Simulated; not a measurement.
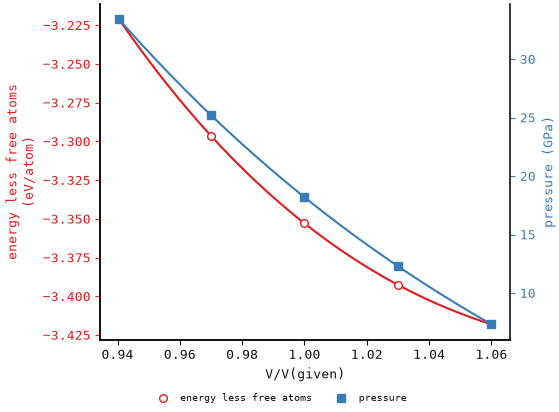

Energy less free atoms and pressure against V/V(given) for NiHg, space group P4/mmm (No. 123).

V(given) is 13.99 Å³/atom.

The energy less free atoms falls from −3.2212 eV/atom at V/V(given) 0.941 to −3.4181 eV/atom at 1.060. The pressure falls from 33.4 GPa at V/V(given) 0.941 to 7.3 GPa at 1.060.

Method: periodic Kohn-Sham DFT of a crystal at fixed atoms, scaled to the stated factor times the given cell; pressure positive in compression, energy less spherical unpolarised free atoms. Level: PBE, collinear spin, no spin-orbit coupling. The state reached is without moments.

| setting | value |
| --- | --- |
| method | all-electron LAPW |
| relativity | scalar |
| k mesh | 11×11×11 |
| occupations | Fermi–Dirac |
| smearing width | 0.05 eV |
| basis error target | 0.25 (meV/atom) |
| nucleus | Gaussian |

Cell as given: a = 2.985 Å, b = 2.985 Å, c = 3.140 Å, α = 90.00°, β = 90.00°, γ = 90.00°; 2 atoms.

Caveats: no spin-orbit coupling on heavy atoms; the volumes run don't bracket the minimum of the energy, so any equilibrium value is extrapolated; the atomic fractions, and in a volume scan the shape, are frozen while scaling, which makes layered, chain and framework solids too stiff.

Cost: 5 timed runs behind this (inputs of 2 atoms) took 98 s to 2.6 min of wall time each (median 1.8 min), on one thread of Intel Xeon Platinum 8559C (Emerald Rapids). Launch command: `dft run input.yaml --threads 1 --pin off --max-ram 3072MiB --backend cpu --events-out ev --progress --plain --runs-dir out`. The hosts were shared, and the program was a development build.
